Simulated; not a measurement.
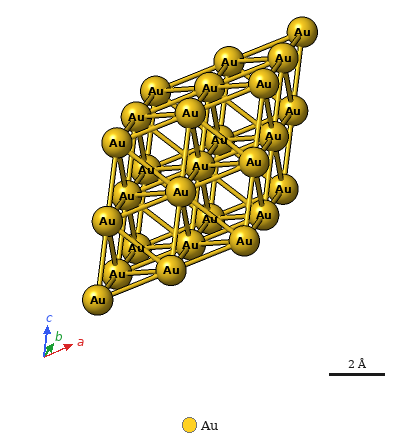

Figure 1. The structure as given in the input (ball-and-stick view of the cell of the calculation, seen slightly off an axis).

## Geometry relaxation of Au

Au (Fm-3m, 8 atoms in the cell), computed with DFT PBE, scalar-relativistic, plane waves, PAW, no spin polarisation.

The structure derives from a Materials Project entry. It belongs to a series of runs on one base structure; here: 0 of 8 Au sites taken by Pt, cell and atoms relaxed.

Input file
```yaml
crystal:
  lattice:
    - [0.0, 4.1578961586, 4.1578961586]
    - [4.1578961586, 0.0, 4.1578961586]
    - [4.1578961586, 4.1578961586, 0.0]
  atoms:
    - { symbol: Au, position: [0.0, 0.0, 0.0] }
    - { symbol: Au, position: [0.0, 0.0, 0.5] }
    - { symbol: Au, position: [0.0, 0.5, 0.0] }
    - { symbol: Au, position: [0.0, 0.5, 0.5] }
    - { symbol: Au, position: [0.5, 0.0, 0.0] }
    - { symbol: Au, position: [0.5, 0.0, 0.5] }
    - { symbol: Au, position: [0.5, 0.5, 0.0] }
    - { symbol: Au, position: [0.5, 0.5, 0.5] }
basis:
  ecutwfc: 420
kpoints:
  mp_grid: { grid: [8, 8, 8] }
hamiltonian:
  xc: pbe
scf:
  occupations: { method: gaussian, width: 0.1 }
output:
  forces: true
  stress: true
  eigenvalues: true
  write_density: true
  write_potential: true
  elf: true
  volumetric_format: npy
relax:
  adjacent_minimum: "off"
  f_tol: 0.015
  max_steps: 60
  cell: { stress_tol: 0.15 }
```

Machine: 1 thread of Intel Xeon (Sapphire Rapids), 192 GiB of memory available, shared host.

Launch command:
```bash
dft run input.yaml --threads 1 --pin off --max-ram 2560MiB --backend cpu --events-out ev --progress --plain --runs-dir out
```

The program's output
```
Engine: dft, x86_64-unknown-linux-gnu
Pseudopotentials: kind: paw
Pseudopotential: Au, paw, valence charge 19, recommended cutoff 420 eV (normal), Au.paw
Functional definition: PBE
  parameter kappa = 0.804
  parameter beta = 0.06672455060314922
  exchange = pbe_x(kappa = kappa, mu = beta*pi^2/3)
  correlation = pbe_c(beta = beta)
Crystal: 8 atoms, lattice volume = 143.764 Å³
Basis set: ecut = 420 eV, 2741 PW (Γ), exchange–correlation on 80×80×80 points (8 copies of the dense FFT grid, shifted against one another)
Bands: 92, of which v1, the nominal top of the filled ones, is band 76 counted from 1 (75 counted from 0)
Symmetry: 384 space group operations
Space group: Fm-3m (ITA 225), of the structure as read, at distance tolerance 5.2e-5 Å
k-points: 29 of 512
Non-local potential: Au, projectors of the file, l = 0: 3, l = 1: 2, l = 2: 2, l = 3: 1
PAW form: soft (Blöchl's): semilocal exchange-correlation on the pseudo side does not see the compensation charge
PAW one-centre angular grid: Au, 590 points (default); XC on 64 Gauss nodes
Initial density: superposition of atomic densities (neutral atoms: chi_scale 0, normalization atom), corrected by the library's trained network
Initial wavefunctions: pseudopotential atomic-orbital guess
Functional: x = pbe(κ = 0.804, μ = 0.2195149727645171), c = pbe(β = 0.06672455060314922)
SCF iter   1: F=—  HF=-105194.621901 eV  |F-HF|=—  |Δ(HF+E_count)|=         —  Δρ=1.41e-3  dr2=3.88e-4  ethr=1.77e-3  ⟨swp⟩=4.9  Hψ=8205  notcnv=0  defer=104
preconditioner: auto → Kerker (q_TF=auto, 2.754 Å⁻¹)  [metal: Δε(μ)=0.063 eV  Ē_g=10.267 eV  σ=0.100 eV  W_gap=0.32  n_scr=58 (ndim 8)  ℏωp=29.1 eV  f_vac=0.000  D(μ)=2.18/eV (n_scr^D=14)]
SCF iter   2: F=—  HF=-105194.627661 eV  |F-HF|=—  |Δ(HF+E_count)|=   5.76e-3  Δρ=8.06e-4  dr2=1.50e-4  ethr=2.56e-7  ⟨swp⟩=3.0  Hψ=6423  notcnv=0  defer=129
SCF iter   3: F=—  HF=-105194.628436 eV  |F-HF|=—  |Δ(HF+E_count)|=   7.75e-4  Δρ=5.10e-5  dr2=1.39e-6  ethr=9.86e-8  ⟨swp⟩=2.0  Hψ=3680  notcnv=0  defer=129
SCF iter   4: F=—  HF=-105194.628346 eV  |F-HF|=—  |Δ(HF+E_count)|=   9.08e-5  Δρ=1.46e-5  dr2=2.78e-7  ethr=9.13e-10  ⟨swp⟩=2.4  Hψ=3461  notcnv=0  defer=129
iter 5 did not close the SCF: its close was put off for the readings that it lacked (scf_convergence_deferred on its scf_iter line)
SCF iter   5: F=-105194.628346 eV  HF=-105194.628346 eV  |F-HF|=5.17e-9  |Δ(HF+E_count)|=   2.85e-8  Δρ=5.84e-6  dr2=4.90e-8  ethr=1.83e-10  ⟨swp⟩=1.0  Hψ=2398  notcnv=0  defer=129
SCF iter   6: F=-105194.628346 eV  HF=-105194.628346 eV  |F-HF|=1.09e-9  |Δ(HF+E_count)|=   5.02e-9  Δρ=2.19e-6  dr2=5.92e-9  ethr=3.22e-11  ⟨swp⟩=11.3  Hψ=17179  notcnv=0
SCF 1 converged in 6 iterations: F = -105194.628346 eV  dr2 = 5.92e-9
  greatest PAW one-centre occupation: 1.000 electrons in one spin orbital (limit 2), on the Au atom at site 7 (counted from 0), in its partial waves of l = 0
relax step   1: F+E_penalty+E_count = -105194.62834566 eV  Δ(F+E_penalty+E_count) = +0.000e0 eV  max|allowed force component| = 2.406e-28 eV/Å  Δτ_max = 0.0000 Å  P = -0.018 GPa  Ω = 143.764 Å³  (6 SCF iters, dr2 threshold 1.00e-7 eV, accepted)
Initial density: handed on by an earlier stage of this run
Initial wavefunctions: pseudopotential atomic-orbital guess (no wavefunctions were taken with the density)
iter 1 solved again at ethr=1.94e-9 eV; its pass at ethr=3.10e-3 eV (dr2=2.94e-6 eV) is discarded
SCF iter   1: F=—  HF=-105194.628349 eV  |F-HF|=—  |Δ(HF+E_count)|=         —  Δρ=2.27e-6  dr2=6.33e-9  ethr=1.94e-9  ⟨swp⟩=4.2  Hψ=17257  notcnv=0
SCF iter   2: F=—  HF=-105194.628346 eV  |F-HF|=—  |Δ(HF+E_count)|=   3.63e-6  Δρ=1.45e-6  dr2=2.81e-9  ethr=4.16e-12  ⟨swp⟩=2.0  Hψ=4220  notcnv=0
SCF iter   3: F=-105194.628346 eV  HF=-105194.628346 eV  |F-HF|=4.37e-11  |Δ(HF+E_count)|=  7.71e-10  Δρ=4.93e-7  dr2=3.46e-10  ethr=1.00e-12  ⟨swp⟩=7.1  Hψ=13067  notcnv=0
SCF 2 converged in 3 iterations: F = -105194.628346 eV  dr2 = 3.46e-10
relax step   2: F+E_penalty+E_count = -105194.62834566 eV  Δ(F+E_penalty+E_count) = -4.366e-10 eV  max|allowed force component| = 1.795e-28 eV/Å  Δτ_max = 0.0000 Å  P = -0.018 GPa  Ω = 143.764 Å³  stress off target by 1.79e-2 GPa  SCF on the basis re-selected at this cell (its energy is not comparable with the rows above)  (3 SCF iters)
basis re-selected at this cell: Δ(F+E_penalty+E_count) = -4.366e-10 eV, ΔP = -0.000 GPa vs the last step (what re-selecting the basis moved, of the pressure what is left beyond the Pulay correction that the steps carried, after the strain that the cell walked since its last selection, with what the two solves' SCF thresholds leave and, on support functions, any second-order correction that the steps lacked; it is no measure of the basis error at this ecutwfc). This SCF's stress stands 1.79e-2 GPa from its target on what of the cell is left free (relax.cell.stress_tol is 1.50e-1 GPa) and its largest allowed force component is 1.79e-28 eV/Å (relax.f_tol is 1.50e-2 eV/Å): within both
SCF converged after 3 iterations
Free energy (F): -105194.628346 eV
Harris-Foulkes:  -105194.628346 eV  (|F-HF|=4.37e-11)
Internal energy: -105194.617437 eV  (E = F + TS)
E sigma→0 (E₀):  -105194.622891 eV
Entropy (-TS):   -0.010909 eV (-1.364 meV/atom)
Fermi energy:    19.162175 eV
--- Per-component energies (eV) ---
  E_band       = -1837.306062
  E_kinetic    = 4832.823120
  E_local      = -14263.514200  (includes V_loc(G=0)·N_el)
  E_nonlocal   = 595.065649
  E_hartree    = 6044.587271
  E_xc         = -1821.261515
  E_vxc        = -2198.028045  (∫ρ·V_xc dr)
  E_paw        = -77654.040772  (= ΣΔE_a)
  E_vpaw       = -2892.838851  (= ΣTr[D̂ρ^β])
  E_aug_tail   = 0.011084  (compensation charges beyond the density's cutoff)
  E_ewald      = -22928.288073
  E_smearing   = -0.010909  (= −TS)
  E_closure    = -0.000000  (closes the sum)
  Σ components = -105194.628346   (vs F -105194.628346, Δ=0.00e0)
--- Forces (eV/Å), atoms counted from 1 ---
  atom   1  Au     0.00000000     0.00000000     0.00000000
  atom   2  Au     0.00000000     0.00000000    -0.00000000
  atom   3  Au     0.00000000    -0.00000000    -0.00000000
  atom   4  Au     0.00000000    -0.00000000    -0.00000000
  atom   5  Au     0.00000000    -0.00000000     0.00000000
  atom   6  Au     0.00000000    -0.00000000     0.00000000
  atom   7  Au     0.00000000    -0.00000000     0.00000000
  atom   8  Au     0.00000000    -0.00000000    -0.00000000
  max |Σ_I F_I| component: 1.58e-27 eV/Å
--- Stress (GPa, compression-positive) ---
       -0.017859       0.000000      -0.000000
        0.000000      -0.017859      -0.000000
        0.000000       0.000000      -0.017859
  P = ⅓ Tr σ = -0.0179 GPa (-0.179 kbar)
--- Band table (eV; the first three rows and the last of 29) ---
  k-point 0: bands = ["-86.0461", "-86.0372", "-86.0372", "-86.0372", "-86.0372", "-86.0342", "-86.0342", "-86.0342", "-37.5896", "-37.5896", "-37.5896", "-37.5896", "-37.5815", "-37.5815", "-37.5815", "-37.4818", "-37.4818", "-37.4818", "-37.4818", "-37.4818", "-37.4818", "-37.4404", "-37.4404", "-37.4404", "-37.4404", "-37.4404", "-37.4404", "-37.4404", "-37.4404", "-37.4131", "-37.4131", "-37.4131", "9.8929", "12.3634", "12.3634", "12.3634", "12.3634", "12.6199", "12.6199", "12.6199", "12.9088", "12.9088", "12.9088", "14.7663", "14.7663", "14.7663", "14.7663", "14.7663", "14.7663", "14.7663", "14.7663", "14.7979", "14.7979", "14.7979", "16.1822", "16.1822", "17.2380", "17.2380", "17.2380", "17.2805", "17.2805", "17.2805", "17.2805", "17.2805", "17.2805", "17.2805", "17.2805", "17.5744", "17.5744", "17.5744", "17.5744", "17.5744", "17.5744", "18.4825", "18.4825", "18.4825", "18.4825", "20.3665", "20.3665", "20.3665", "22.0215", "22.0215", "22.0215", "22.0215", "24.5836", "24.5836", "24.5836", "29.0671", "29.0671", "29.0671", "29.0671", "29.0671"]
  k-point 1: bands = ["-86.0457", "-86.0375", "-86.0371", "-86.0371", "-86.0371", "-86.0343", "-86.0343", "-86.0343", "-37.5868", "-37.5868", "-37.5868", "-37.5830", "-37.5781", "-37.5781", "-37.5781", "-37.4839", "-37.4839", "-37.4839", "-37.4802", "-37.4802", "-37.4802", "-37.4445", "-37.4445", "-37.4445", "-37.4420", "-37.4420", "-37.4420", "-37.4393", "-37.4393", "-37.4199", "-37.4142", "-37.4142", "10.0233", "12.3604", "12.4582", "12.4582", "12.4582", "12.6899", "12.6899", "12.6899", "12.9722", "12.9722", "12.9722", "14.7084", "14.7084", "14.7084", "14.7579", "14.7944", "14.7944", "14.8413", "14.8413", "14.8436", "14.8436", "14.8436", "16.1633", "16.1633", "16.7521", "16.7521", "16.7521", "17.1517", "17.1517", "17.1517", "17.1923", "17.1923", "17.2614", "17.2614", "17.2614", "17.2862", "17.2862", "17.2862", "17.5205", "17.5205", "17.5205", "17.6373", "18.9503", "18.9503", "18.9503", "20.3623", "20.3623", "20.3623", "22.1670", "22.1670", "22.1670", "23.1089", "24.9279", "24.9279", "24.9279", "28.7810", "28.7810", "28.7810", "29.3226", "29.3226"]
  k-point 2: bands = ["-86.0448", "-86.0385", "-86.0367", "-86.0367", "-86.0367", "-86.0346", "-86.0346", "-86.0346", "-37.5792", "-37.5792", "-37.5792", "-37.5696", "-37.5696", "-37.5696", "-37.5640", "-37.4890", "-37.4890", "-37.4890", "-37.4757", "-37.4757", "-37.4757", "-37.4559", "-37.4559", "-37.4559", "-37.4465", "-37.4465", "-37.4465", "-37.4392", "-37.4364", "-37.4364", "-37.4171", "-37.4171", "10.4012", "12.3154", "12.7177", "12.7177", "12.7177", "12.8686", "12.8686", "12.8686", "13.1774", "13.1774", "13.1774", "14.5602", "14.5602", "14.5602", "14.6621", "14.8715", "14.8715", "14.9495", "14.9495", "15.0697", "15.0697", "15.0697", "15.9271", "15.9271", "15.9271", "16.1310", "16.1310", "16.2836", "16.5269", "16.5269", "16.5269", "16.8489", "16.8489", "16.8489", "16.9543", "16.9543", "17.3029", "17.3029", "17.3029", "17.4472", "17.4472", "17.4472", "19.5668", "19.5668", "19.5668", "20.3401", "20.3401", "20.3401", "22.6403", "22.6403", "22.6403", "25.2094", "25.5387", "25.5387", "25.5387", "28.3720", "28.3720", "28.3720", "30.0388", "30.0388"]
  k-point 28: bands = ["-86.0393", "-86.0393", "-86.0393", "-86.0393", "-86.0351", "-86.0351", "-86.0351", "-86.0351", "-37.5416", "-37.5416", "-37.5416", "-37.5416", "-37.5195", "-37.5195", "-37.5195", "-37.5195", "-37.5177", "-37.5177", "-37.5177", "-37.5177", "-37.4629", "-37.4629", "-37.4629", "-37.4629", "-37.4599", "-37.4599", "-37.4599", "-37.4599", "-37.4385", "-37.4385", "-37.4385", "-37.4385", "12.6899", "12.6899", "12.6899", "12.6899", "13.8814", "13.8814", "13.8814", "13.8814", "13.9670", "13.9670", "13.9670", "13.9670", "14.1657", "14.1657", "14.1657", "14.1657", "14.4070", "14.4070", "14.4070", "14.4070", "14.8429", "14.8429", "14.8429", "14.8429", "15.9303", "15.9303", "15.9303", "15.9303", "16.0203", "16.0203", "16.0203", "16.0203", "16.0708", "16.0708", "16.0708", "16.0708", "16.9984", "16.9984", "16.9984", "16.9984", "17.3754", "17.3754", "17.3754", "17.3754", "21.1497", "21.1497", "21.1497", "21.1497", "26.0747", "26.0747", "26.0747", "26.0747", "26.5206", "26.5206", "26.5206", "26.5206", "30.1765", "30.1765", "30.1765", "30.1765"]
--- Relaxed structure (1 steps of the walk, 1 accepted, 1 SCFs on fresh bases) ---
  F+E_penalty+E_count = -105194.62834566 eV   max|allowed force component| = 1.795e-28 eV/Å   (the final SCF, on the basis selected at the relaxed cell)
  cell:  # Å, volume = 143.7643 Å³
    - [0.0, 4.1578961586, 4.1578961586]
    - [4.1578961586, 0.0, 4.1578961586]
    - [4.1578961586, 4.1578961586, 0.0]
  atoms:
    - { symbol: Au, position: [0.0, 0.0, 0.0] }
    - { symbol: Au, position: [0.0, 0.0, 0.49999999999999994] }
    - { symbol: Au, position: [0.0, 0.49999999999999994, 0.0] }
    - { symbol: Au, position: [0.0, 0.49999999999999994, 0.4999999999999999] }
    - { symbol: Au, position: [0.49999999999999994, 0.0, 0.0] }
    - { symbol: Au, position: [0.49999999999999994, 0.0, 0.4999999999999999] }
    - { symbol: Au, position: [0.49999999999999994, 0.49999999999999994, 0.0] }
    - { symbol: Au, position: [0.49999999999999994, 0.49999999999999994, 0.49999999999999994] }
```

Trajectory as extended XYZ (Å, eV, eV/Å), 2 frames, from step=1 to step=2
```
8
Lattice="0.0000 4.1579 4.1579 4.1579 0.0000 4.1579 4.1579 4.1579 0.0000" Properties=species:S:1:pos:R:3:forces:R:3 step=1 energy=-105194.62835 pressure_GPa=-0.02
Au    0.0000    0.0000    0.0000    0.0000   0.0000   0.0000
Au    2.0789    2.0789    0.0000    0.0000   0.0000   0.0000
Au    2.0789    0.0000    2.0789    0.0000   0.0000   0.0000
Au    4.1579    2.0789    2.0789    0.0000   0.0000   0.0000
Au    0.0000    2.0789    2.0789    0.0000   0.0000   0.0000
Au    2.0789    4.1579    2.0789    0.0000   0.0000   0.0000
Au    2.0789    2.0789    4.1579    0.0000   0.0000   0.0000
Au    4.1579    4.1579    4.1579    0.0000   0.0000   0.0000
8
Lattice="0.0000 4.1579 4.1579 4.1579 0.0000 4.1579 4.1579 4.1579 0.0000" Properties=species:S:1:pos:R:3:forces:R:3 step=2 energy=-105194.62835 pressure_GPa=-0.02
Au    0.0000    0.0000    0.0000    0.0000   0.0000   0.0000
Au    2.0789    2.0789    0.0000    0.0000   0.0000   0.0000
Au    2.0789    0.0000    2.0789    0.0000   0.0000   0.0000
Au    4.1579    2.0789    2.0789    0.0000   0.0000   0.0000
Au    0.0000    2.0789    2.0789    0.0000   0.0000   0.0000
Au    2.0789    4.1579    2.0789    0.0000   0.0000   0.0000
Au    2.0789    2.0789    4.1579    0.0000   0.0000   0.0000
Au    4.1579    4.1579    4.1579    0.0000   0.0000   0.0000
```

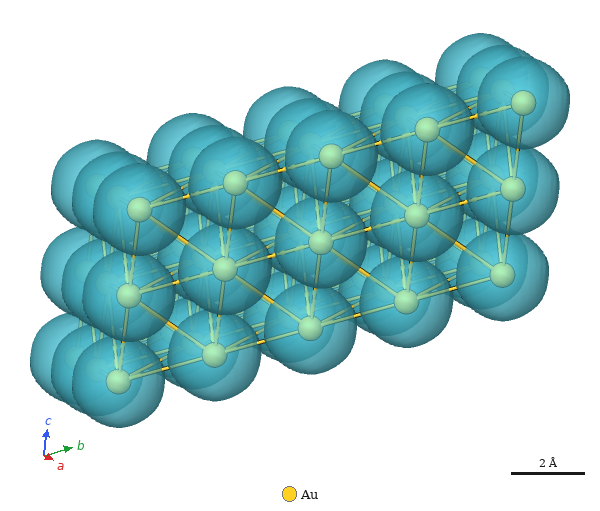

Figure 2. Isosurface of the valence electron density at 0.3 e/Å³ (cyan), seen slightly off an axis. Sticks mark near contacts. The outline is the calculation cell. At this value the density breaks into separate islands; it holds about 90 % of the electrons treated as valence (semicore included). It is pinched off along the Au–Au (2.94 Å) contacts. On the grid the lowest density along these lines, outside the cores, is 0.25 e/Å³ (Au–Au, 2.94 Å). Core electrons are frozen (PAW), so the fields are smoothed inside the atomic spheres.

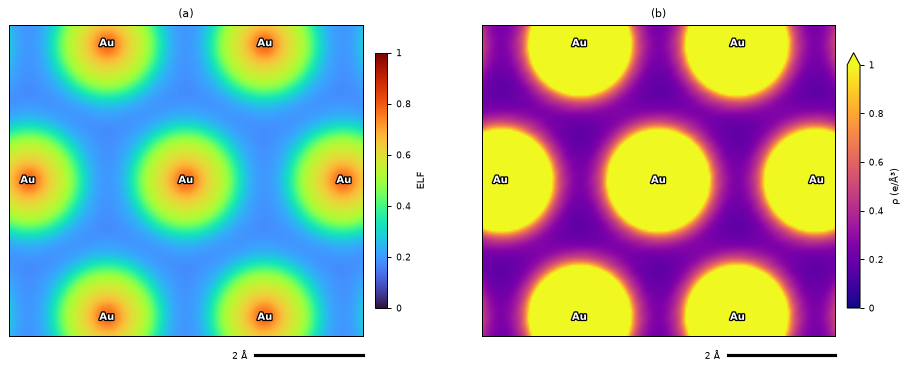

Figure 3. (a) electron localisation function; (b) valence charge density (pseudo) on the (100) plane of the calculation cell. The plane passes through Au nuclei. Au–Au (2.94 Å): ρ at the midpoint is about 0.25 e/Å³; the ELF is about 0.20 at the midpoint (no localised pair between them). Away from the nuclei the density in this plane falls to 0.17 e/Å³ at its lowest. The strong features right at Au lie inside the PAW spheres (semicore, d or f shells) and say nothing about bonding.

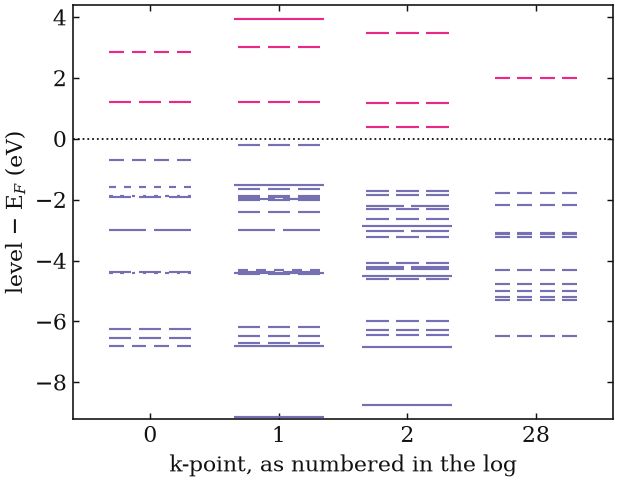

Figure 4. Kohn–Sham levels near the Fermi level (dotted) at the few k-points that the log prints; levels within 0.02 eV of each other stand side by side. The system is metallic on the full mesh.

Results in brief

```json
{"quantity": "outcome", "value": "converged"}
{"quantity": "space group (tolerance 0.01 Å)", "value": "Fm-3m (225)"}
{"quantity": "electrons treated", "value": "152"}
{"quantity": "free energy", "value": "−105194.6283 eV"}
{"quantity": "Fermi energy", "value": "19.162 eV"}
{"quantity": "gap on the k-point mesh", "value": "none (metallic)"}
{"quantity": "pressure", "value": "−0.02 GPa"}
{"quantity": "final volume", "value": "143.76 Å³"}
{"quantity": "largest force (length of the vector) at the end", "value": "under 0.001 eV/Å"}
{"quantity": "final cell", "value": "a = 5.880 Å, b = 5.880 Å, c = 5.880 Å, α = 60.00°, β = 60.00°, γ = 60.00°"}
{"quantity": "wall time", "value": "42 s"}
{"quantity": "peak memory", "value": "0.6 GiB"}
```

Notes

Spin–orbit coupling is left out, which matters for Au.
